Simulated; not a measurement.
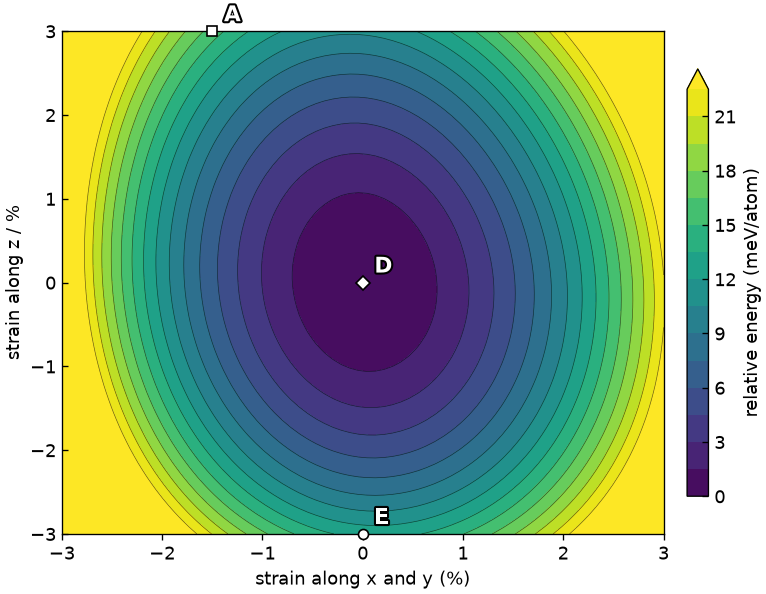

Ge (P6_3/mmc, No. 194; 4 atoms in the cell). The cell is strained homogeneously, by one strain along x and y and another along z, with fractional coordinates fixed (x along [1 0 0], z along [0 0 1] of the conventional cell). First axis: strain along x and y. Second axis: strain along z. Grid: 5 × 5 points. Points are written as (first, second). Energies are in meV/atom, from the lowest grid point. Level of theory: DFT PBEsol, scalar-relativistic, plane waves, PAW. Settings: cutoff 420 eV, k-mesh 12×12×8 in the order of the run's cell vectors, gaussian smearing 0.15 eV, no spin polarisation.

In the figure: filled contours, one colour for all values above the top of the scale, lettered points. Between grid points the surface is interpolated.

**Is E the lowest point of the computed grid?**

No. E lies 13.0 meV/atom above the lowest grid point, which is at (0.0 %, 0.0 %).

**Rank the lettered points by energy, lowest first.**

D (0.0 meV/atom), E (13.0 meV/atom), A (15.8 meV/atom).
